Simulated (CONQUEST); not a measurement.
# Run report: W, density-of-states run

System: W (2 atoms in the cell).
Method: Kohn-Sham DFT of a periodic cell, LDA, PseudoDojo NC LDA, no spin polarisation (CONQUEST 1.3).

The structure derives from an entry of the Crystallography Open Database. It belongs to a series of runs on one base structure; here: atoms of the box moved at random by about 0.05 A.

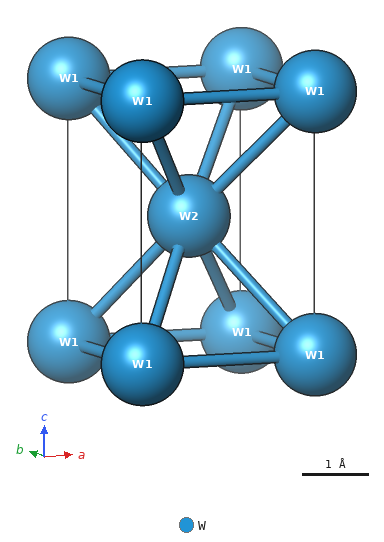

**Figure 1.** The structure (ball-and-stick view of the cell of the calculation, seen slightly off an axis; atoms are numbered from 1 in the order of the input). Near neighbours in the crystal (not all of them lie inside the picture): W has 12 W at 2.83 to 2.91 Å.

## Input
```
IO.Title W
IO.Coordinates coords.dat
IO.FractionalAtomicCoords T
IO.Iprint 2
IO.Iprint_init 1
General.NumberOfSpecies 1
General.PseudopotentialType hamann
AtomMove.TypeOfRun static
AtomMove.FullStress T
Grid.GridCutoff 100
DM.SolutionMethod diagon
Diag.MPMesh T
Diag.GammaCentred T
Diag.MPMeshX 7
Diag.MPMeshY 7
Diag.MPMeshZ 5
Diag.kT 0.00367493
minE.SCTolerance 1e-6
Diag.SmearingType 1
Diag.MPOrder 1
SC.MaxIters 100
IO.AtomChargeOutput T
IO.writeDOS T
IO.write_proj_DOS T
IO.DumpChargeDensity T
IO.DumpTotPot T
%block ChemicalSpeciesLabel
1 183.850 W
%endblock
```

Hardware: 1 thread of Intel Xeon @ 2.90GHz (Ice Lake), 192 GiB of memory available, shared host.

Run as:
```bash
Conquest, then PostProcessCQ with the Process lines added to Conquest_input
```

## Output
```
Simulation cell dimensions:     5.4251 a0 x     5.4251 a0 x     7.6723 a0

      Atomic coordinates (a0)
         Atom         X         Y         Z  Species
            1    0.0090    5.3636    7.6651        1
            2    2.6521    2.7155    3.8421        1

         Monkhorst-Pack mesh:   7 x   7 x   5 gamma-centred
        This calculation includes non-local pseudopotentials,
         with a maximum core radius of      7.87260436

    Job title: W
    Job to be run: static calculation

    Ground state search:
      Support functions represented with PAO basis
      1:1 PAO to SF mapping
      Non-spin-polarised electrons
      Solving for the K matrix using diagonalisation
      Using order  1 Methfessel-Paxton smearing

    Integration grid size:     32 x   32 x   36

    Integration grid spacing:  0.170 a0 x 0.170 a0 x 0.213 a0

    Number of species:  1
    --------------------------------------------------------
    |   #  mass (au)  Charge (e)  SF Rad (a0)  NSF  Label  |
    --------------------------------------------------------
    |   1    183.850      14.000        8.099   10  W      |
    --------------------------------------------------------
          SCF tolerance:                 0.00000100
          SCF iterations:               100

    LibXC version:  6. 2. 2
    Using the LDA functional Slater exchange
    Using the LDA functional Perdew & Wang

           radial cut-off to be used is taken to be max PAO cut-off radius for this species:    7.872604

           greatest ang. mom. for making density from PAOs:  2
    Minimum blocs/proc is      576. Maximum blocs/proc is      576
    set_atom_dens: In set_atomic_density, electrons :      28.000000000000
 matrix_size & matrix_size_padH =           20          20

    Screened ion int: energy:    -106.353546401673 Ha

    new_SC_potl: Starting.  Tolerance:  0.10000E-05

    PulayMixSC: Starting Pulay mixing, A_up =  0.500 A_dn =  0.500
    PulayMixSC: Spin non-polarised calculation.
          Harris-Foulkes Energy            :      -151.691288032909199 Ha
          GroundState Energy (kT --> 0)    :      -151.691280967123362 Ha
          Free Energy (E-TS)               :      -151.691277434230443 Ha
          DFT Total Energy                 :      -151.689277907991652 Ha
          Total number of electrons        :        28.000000000000274
    PulayMixSC: Pulay iteration     1 residual:              0.13847E-02
          Harris-Foulkes Energy            :      -151.689806678548848 Ha
          GroundState Energy (kT --> 0)    :      -151.689806030333557 Ha
          Free Energy (E-TS)               :      -151.689805706225940 Ha
          DFT Total Energy                 :      -151.689382557313309 Ha
          Total number of electrons        :        28.000013486387633
    PulayMixSC: Pulay iteration     2 residual:              0.63862E-03
          Harris-Foulkes Energy            :      -151.689399059236251 Ha
          GroundState Energy (kT --> 0)    :      -151.689408055003526 Ha
          Free Energy (E-TS)               :      -151.689412552887177 Ha
          DFT Total Energy                 :      -151.689398750304861 Ha
          Total number of electrons        :        28.000024434823747
    PulayMixSC: Pulay iteration     3 residual:              0.22331E-04
          Harris-Foulkes Energy            :      -151.689398536930128 Ha
          GroundState Energy (kT --> 0)    :      -151.689407819076393 Ha
          Free Energy (E-TS)               :      -151.689412460149526 Ha
          DFT Total Energy                 :      -151.689398518405085 Ha
          Total number of electrons        :        28.000023984396531
    PulayMixSC: Pulay iteration     4 residual:              0.37076E-05
          Harris-Foulkes Energy            :      -151.689398508065153 Ha
          GroundState Energy (kT --> 0)    :      -151.689407782212015 Ha
          Free Energy (E-TS)               :      -151.689412419285418 Ha
          DFT Total Energy                 :      -151.689398392233926 Ha
          Total number of electrons        :        28.000024397551361
    PulayMixSC: Pulay iteration     5 residual:              0.34652E-05
          Harris-Foulkes Energy            :      -151.689398575666871 Ha
          GroundState Energy (kT --> 0)    :      -151.689407845073077 Ha
          Free Energy (E-TS)               :      -151.689412479776166 Ha
          DFT Total Energy                 :      -151.689398557168090 Ha
          Total number of electrons        :        28.000024412999149
    PulayMixSC: Pulay iteration     6 residual:              0.14803E-05
          Harris-Foulkes Energy            :      -151.689398495919136 Ha
          GroundState Energy (kT --> 0)    :      -151.689407749104618 Ha
          Free Energy (E-TS)               :      -151.689412375697373 Ha
          DFT Total Energy                 :      -151.689398495914361 Ha
          Total number of electrons        :        28.000024579593603
    PulayMixSC: Pulay iteration     7 residual:              0.40402E-07
    PulayMixSC: Reached SCF tolerance of  0.40402E-07 after      7 iterations
      | Number of electrons      =        28.000025
      |* band energy as 2Tr[K.H] =       -35.021323986177293 Ha
      |  screened ion-ion energy =      -106.353546401673157 Ha
      |  Ha correction           =        -0.280851546746054 Ha
      |  XC correction           =       -10.033676624253813 Ha
      | GS Energy with kT -> 0   =      -151.689407749104618 Ha
      | Free Energy as E-TS      =      -151.689412375697373 Ha
      |* Harris-Foulkes energy   =      -151.689398495919136 Ha
      |* DFT total energy        =      -151.689398495914361 Ha
      |  estimated accuracy      =        -0.000000000004775 Ha
    get_E_and_F: Change in energy during last step of electronic optimisation:  0.79748E-07

    BIBLIOGRAPHY: Please consider citing the following references in the conquest.bib file

    CONQUEST:         Bowler2002pt, Miyazaki2004, Nakata2020
    Basis:            Bowler2019
    DM:               Bowler:2006xr
    Pseudopotentials: Hamann2013, Bowler2019
    XC references from LibXC:
      P. A. M. Dirac.,  Math. Proc. Cambridge Philos. Soc. 26, 376 (1930)
```

## File coords.dat
```
    5.4251269194     0.0000000000     0.0000000000
    0.0000000000     5.4251269194     0.0000000000
    0.0000000000     0.0000000000     7.6722880660
2
  0.0016610000  -0.0113450000  -0.0009410000 1 T T T
  0.4888480000   0.5005430000   0.5007780000 1 T T T
```

## File PostProcessCQ.log
```
CONQUEST charge density conversion and STM image simulation

D. R. Bowler (UCL) and A. Nakata (NIMS)

  Creating projected density of states (pDOS); also generating DOS

  Calculating density of states (DOS)
    Reading k-points from eigenvalues file, not setting from input file
    Fermi level:     -0.23219 Ha   (=    -6.318 eV)
  Reading bands between   -0.100E+13Ha and    0.100E+13Ha
  Bands     1 to    20 were written out by CONQUEST
  DOS lower limit set by user:     -0.83220 Ha
  DOS upper limit set by user:      0.16780 Ha
  Sigma set by user:     0.005000 Ha
  Dividing DOS into   501 bins of width     0.002080 Ha
 iDOS_low is    7.9999999944001221
  DOS between      -0.852 Ha and Ef integrates to       12.000 electrons
  DOS between      -0.852 Ha and       0.188 Ha integrates to       23.926 electrons

  Calculating projected density of states (DOS)
    Resolving in l
    Producing pDOS for all atoms in cell
  Opening block file: hilbert_make_blk.dat
  Original run on        1 processors
  Results of integrating pDOS between      -0.852 and       0.188 Ha (electrons per atom).
       Atom       Total        l=0        l=1        l=2
          1       6.000      0.979      0.031      4.990
          2       6.000      0.979      0.031      4.990
  Integrated pDOS:      12.000 electrons
```

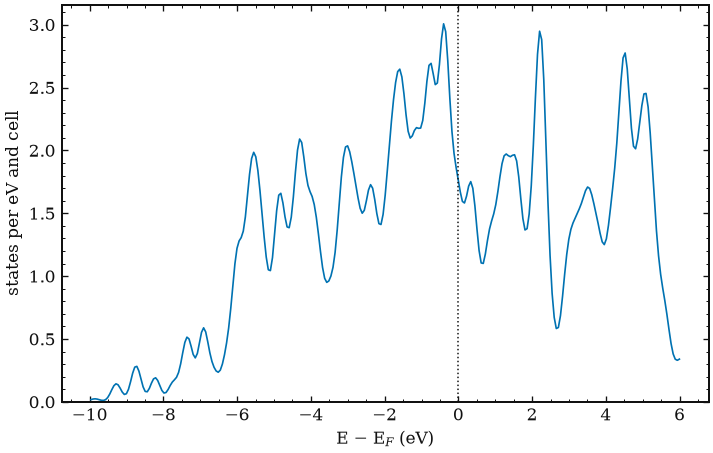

**Figure 2.** Density of states from the levels on the mesh of the run, whose fine structure reflects that mesh, with energies from the Fermi level of the run. At the top of the window the curve may fall because the computed bands end.

## Results in brief

```csv
quantity,value
outcome,converged
space group (tolerance 0.01 Å),C2/m (12)
electrons treated,28
free energy,−4127.6792 eV
Fermi energy of the self-consistent step,−6.318 eV
gap on the k-point mesh,none (metallic)
wall time,15 s
peak memory,0.24 GiB
```

Points of doubt noted for this run: small atomic basis. Spin–orbit coupling is left out, which matters for W.
